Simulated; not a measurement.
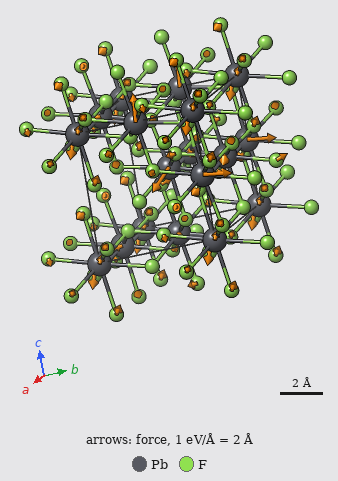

Starting geometry of crystalline PbF$_{2}$ (set up in P1) with the computed forces as orange arrows. Style: ball-and-stick. Shown: the cell of the calculation, reduced to other axes, slightly off an axis. Lengths and directions refer to the drawn axes.

All numbers below come from DFT PBEsol, scalar-relativistic, plane waves, PAW.

Input
```yaml
crystal:
  lattice:
    - [0.0, 5.8986117102, -5.8986117102]
    - [5.8986117102, 5.8986117102, 0.0]
    - [5.8986117102, 0.0, -5.8986117102]
  atoms:
    - { symbol: Pb, position: [-0.0071339197, 0.0056340114, 0.5060646922] }
    - { symbol: Pb, position: [-0.0108068799, 0.5086925684, 0.5000145598] }
    - { symbol: Pb, position: [0.4961083962, -0.0018877731, 0.4971076956] }
    - { symbol: Pb, position: [0.5020935364, 0.4999071708, 0.5083794193] }
    - { symbol: Pb, position: [-0.0010149772, 4.89019e-05, 0.9961406246] }
    - { symbol: Pb, position: [0.0060151043, 0.4982174797, 0.9985978252] }
    - { symbol: Pb, position: [0.4950486933, -0.0037127914, 1.0062853536] }
    - { symbol: Pb, position: [0.5026978686, 0.5030686762, 0.9916045617] }
    - { symbol: F, position: [0.1261194898, 0.1217394001, 0.1229584921] }
    - { symbol: F, position: [0.1344768928, 0.6193854501, 0.1178236626] }
    - { symbol: F, position: [0.6245429363, 0.1247651963, 0.1343370814] }
    - { symbol: F, position: [0.623054781, 0.6361661111, 0.1191809174] }
    - { symbol: F, position: [0.1221325232, 0.1250094685, 0.6185792] }
    - { symbol: F, position: [0.1220233939, 0.6350379466, 0.6178741419] }
    - { symbol: F, position: [0.6302237701, 0.1188255614, 0.6261049749] }
    - { symbol: F, position: [0.6286334892, 0.6146001935, 0.6303542423] }
    - { symbol: F, position: [0.3700389776, 0.3755327368, 0.3732917312] }
    - { symbol: F, position: [0.3665376523, 0.8770087497, 0.3744736591] }
    - { symbol: F, position: [0.8671293528, 0.3734592732, 0.3794605546] }
    - { symbol: F, position: [0.87831279, 0.8788852734, 0.3707786126] }
    - { symbol: F, position: [0.3712124258, 0.3725322471, 0.8688206138] }
    - { symbol: F, position: [0.3817086952, 0.871717588, 0.8709507144] }
    - { symbol: F, position: [0.8762926895, 0.3771524519, 0.8872656185] }
    - { symbol: F, position: [0.8736763263, 0.8727045993, 0.8729075148] }
basis:
  ecutwfc: 420
  xc_grid: 2
kpoints:
  mp_grid: { grid: [2, 2, 2], shift: [0.0, 0.0, 0.0] }
hamiltonian:
  xc: pbesol
scf:
  occupations: { method: gaussian, width: 0.02 }
output:
  forces: true
  stress: false
  eigenvalues: true
relax:
  adjacent_minimum: "off"
  f_tol: 0.03
  max_steps: 25
```

Launched with:
```bash
dft run input.yaml --threads 8 --pin off --max-ram 14336MiB --backend cpu --events-out ev --progress --plain --runs-dir out
```

Q: Is this structure relaxed? If not, where do the atoms go?

A: It isn't relaxed: the largest force vector, on Pb4, is 0.82 eV/Å. The final displacements follow the starting forces only in part (cosine between the two patterns 0.76). Over 2 accepted moves (4 points after the start) the energy falls by 0.224 eV per cell of the calculation. The largest force component goes from 0.59 to 0.0034 eV/Å. The line search rejected the trial step at point 1 of the run, counted from 0. 1 step only repeated the SCF at the same geometry. F23 moves most: 0.12 Å roughly along [1 0 −1]. Largest moves by element: F 0.12 Å, Pb 0.09 Å. The cell stays as it was. Near-neighbour distances that change, for instance: Pb4–F17 2.667 → 2.555 Å, Pb7–F12 2.454 → 2.551 Å, Pb4–F12 2.652 → 2.555 Å, Pb1–F13 2.461 → 2.552 Å. Bond angles that change, for instance: Pb6–F23–Pb8 114.0° → 109.5°, F16–Pb2–F20 75.0° → 70.6°, F10–Pb8–F23 176.1° → 179.9°. The space group (tolerance 0.01 Å) goes from P1 (No. 1) to Fm-3m (No. 225). Cost: 23 s on 8 threads of Arm Neoverse V1 (shared host), peak memory 2.1 GiB.
